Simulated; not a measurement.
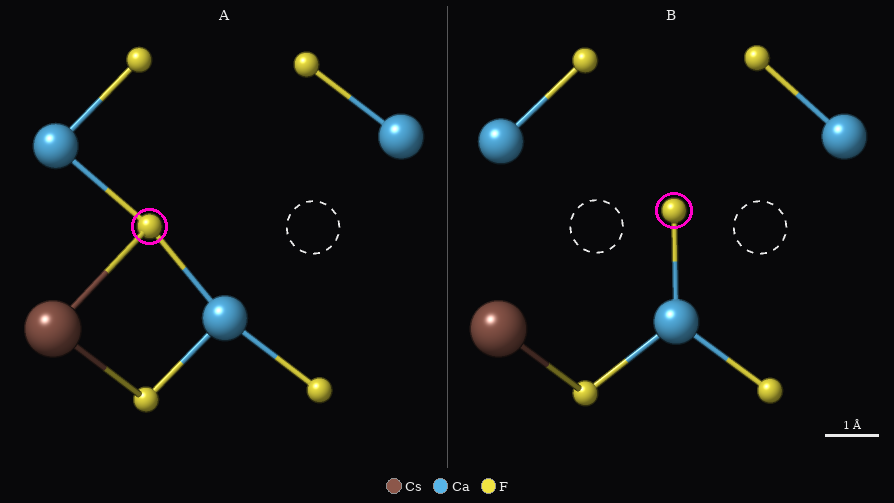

A vacancy jump of fluorine in CsCaF3 (Pm-3m phase), in a cell of charge +1 (on a uniform background) with 19 atoms, whose images lie 7.9 Å apart. One frame is the relaxed vacancy; in the other the neighbouring F atom (ringed) was set half-way along its jump of 3.24 Å and all atoms were relaxed in the symmetry of that start. Dashed circles mark empty sites. Style: ball-and-stick. Shown: the slice 3.8 Å thick through the jump, out to 4.4 Å from its middle, across the jump.

Theory: DFT PBE, scalar-relativistic, plane waves, PAW. Settings: plane-wave cutoff 420 eV; k-point mesh 4 × 4 × 4; occupations gaussian; smearing width 0.05 eV; no spin polarisation; atoms relaxed in a fixed cell; force threshold 0.02 eV/Å.

What does the half-way point cost?

Answer. Frame B is the half-way start after relaxation. It lies 0.53 eV above the relaxed vacancy. The atom stays half-way, bowed 0.35 Å off the straight line. The symmetry of the start was kept and can hold it there, so for a path with one hump at the middle this is the barrier or an upper bound to it. There it has 1 Ca as nearest neighbours, the closest at 2.12 Å. The gap on the mesh is 5.66 eV with the relaxed vacancy and 5.82 eV half-way.

Limits of the set-up: the periodic images lie only 7.9 Å apart, so the values are limited by the cell's size; the cell is charged, on a uniform background, and energies carry no finite-size correction.

Of two of the runs behind this (PBE relaxation; inputs of 19 atoms), the shorter took 51 s of wall time and the longer 2 min, on 4 threads of Arm Neoverse V2. Launch command: `dft run input.yaml --threads 4 --pin off --max-ram 9216MiB --backend cpu --events-out ev --progress --plain --runs-dir out`. The hosts were shared, and the program was a development build.
